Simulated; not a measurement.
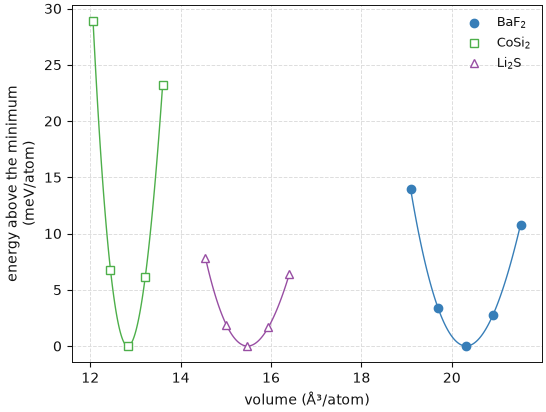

The figure shows the energy above the minimum against volume, with one curve for each compound, for BaF₂, CoSi₂ and Li₂S (all in space group Fm-3m (No. 225)).

Computed with an electronic-structure code: third-order Birch-Murnaghan fit to density functional energies at scaled volumes of the given relaxed cell, shape and atoms relaxed at each volume (as far as symmetry leaves them free); energies count from the fitted minimum; plane waves with PAW datasets, Γ-centred k mesh. Level: PBE, no spin polarisation.

- wave cutoff: 420 eV
- occupations: Gaussian

Settings that differ: BaF2: k mesh 6×6×6, smearing width 0.02 eV; CoSi2: k mesh 14×14×14, smearing width 0.1 eV; Li2S: k mesh 8×8×8, smearing width 0.02 eV.

Order the curves by fitted equilibrium volume, smallest first.

Answer. CoSi₂ 12.83, Li₂S 15.48, BaF₂ 20.32 Å³/atom.

Order the curves by fitted bulk modulus, smallest first.

Answer. Li₂S 41, BaF₂ 54, CoSi₂ 179 GPa.

Note: no spin polarisation, a magnetic state may lie lower (CoSi2).

The computed values:

BaF₂:
```
volume (Å³/atom)  energy above the minimum (meV/atom)
          19.088                                 14.0
          19.697                                  3.4
          20.306                                  0.0
          20.915                                  2.8
          21.524                                 10.8
```

CoSi₂:
```
volume (Å³/atom)  energy above the minimum (meV/atom)
          12.062                                 28.9
          12.446                                  6.8
          12.831                                  0.0
          13.216                                  6.1
          13.601                                 23.2
```

Li₂S:
```
volume (Å³/atom)  energy above the minimum (meV/atom)
          14.550                                  7.8
          15.014                                  1.9
          15.479                                  0.0
          15.943                                  1.7
          16.407                                  6.4
```

Wall time of the runs with 3 atoms in the input, where recorded: PBE single point (12 runs), 2.6 to 4.3 s each on one thread; PBE cell relaxation (3 runs), 1.2 to 14 s each on 1 to 4 threads. They ran on various AMD EPYC, Arm Neoverse and Intel Xeon processors. Launch command of the longest: `dft run input.yaml --threads 1 --pin off --max-ram 2560MiB --backend cpu --events-out ev --progress --plain --runs-dir out`. Each time covers all that its run computed. The hosts were shared, so the times are rough. The program was a development build.
